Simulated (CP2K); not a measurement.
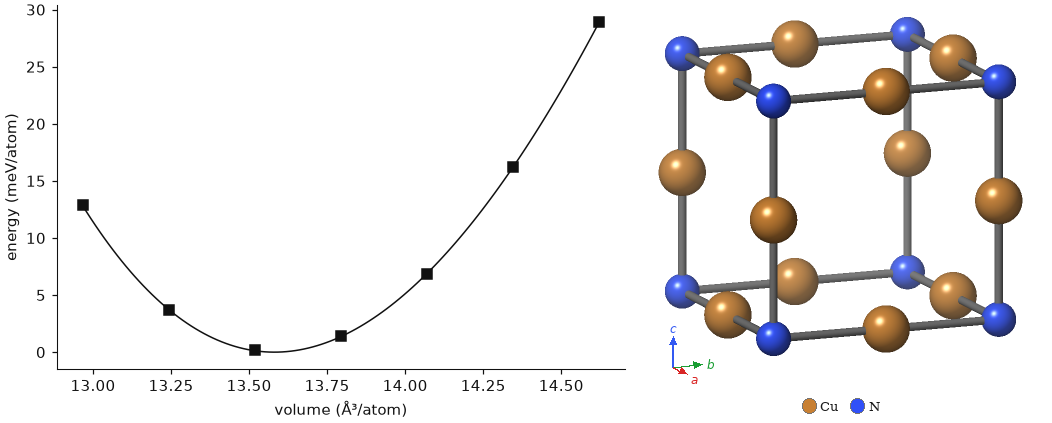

The plot gives the computed energy against volume for Cu₃N, space group Pm-3m (No. 221). The conventional cell is drawn beside the plot.

Structure:
```yaml
crystal:
  lattice:
    - [3.80700, 0.00000, 0.00000]
    - [0.00000, 3.80700, 0.00000]
    - [0.00000, 0.00000, 3.80700]
  atoms:
    - { symbol: Cu, position: [0.00000, 0.00000, 0.50000] }
    - { symbol: Cu, position: [0.00000, 0.50000, 0.00000] }
    - { symbol: Cu, position: [0.50000, 0.00000, 0.00000] }
    - { symbol: N, position: [0.00000, 0.00000, 0.00000] }
```

How it was computed, with CP2K 2026.2: DFT in Gaussian orbitals with a plane-wave density, no spin polarisation; energies at scaled volumes of the given cell, shape and fractions fixed, counted from the fit's minimum, third-order Birch-Murnaghan fit. Level: PBEsol.

```json
{"setting": "k mesh", "value": "7×7×7"}
{"setting": "occupations", "value": "Fermi–Dirac"}
{"setting": "smearing width", "value": "0.05 eV"}
{"setting": "potentials", "value": "GTH PBE with UZH TZVP basis"}
{"setting": "density cutoff", "value": "6123 eV"}
{"setting": "program settings", "value": "ngrids 5, basis sets Cu TZVP-MOLOPT-PBE-GTH-q11, basis sets N TZVP-MOLOPT-PBE-GTH-q5, cutoff ry 450 Ry, rel cutoff ry 60 Ry"}
```

From this curve and the settings, what does the calculation give for the pressure at the same points?

The pressure falls from 7.05 GPa at volume 12.97 Å³/atom to −8.31 GPa at 14.62 Å³/atom, and changes sign near 13.59 Å³/atom.

```json
{"volume (Å³/atom)": "12.97", "pressure (GPa)": "7.05"}
{"volume (Å³/atom)": "13.24", "pressure (GPa)": "3.72"}
{"volume (Å³/atom)": "13.52", "pressure (GPa)": "0.65"}
{"volume (Å³/atom)": "13.79", "pressure (GPa)": "-1.99"}
{"volume (Å³/atom)": "14.07", "pressure (GPa)": "-4.35"}
{"volume (Å³/atom)": "14.35", "pressure (GPa)": "-6.44"}
{"volume (Å³/atom)": "14.62", "pressure (GPa)": "-8.31"}
```

Time and hardware: the PBEsol equation of state behind this (4 atoms in its input) took 8.9 min of wall time on 4 threads of Arm Neoverse V1. The host was shared, so the time is rough.
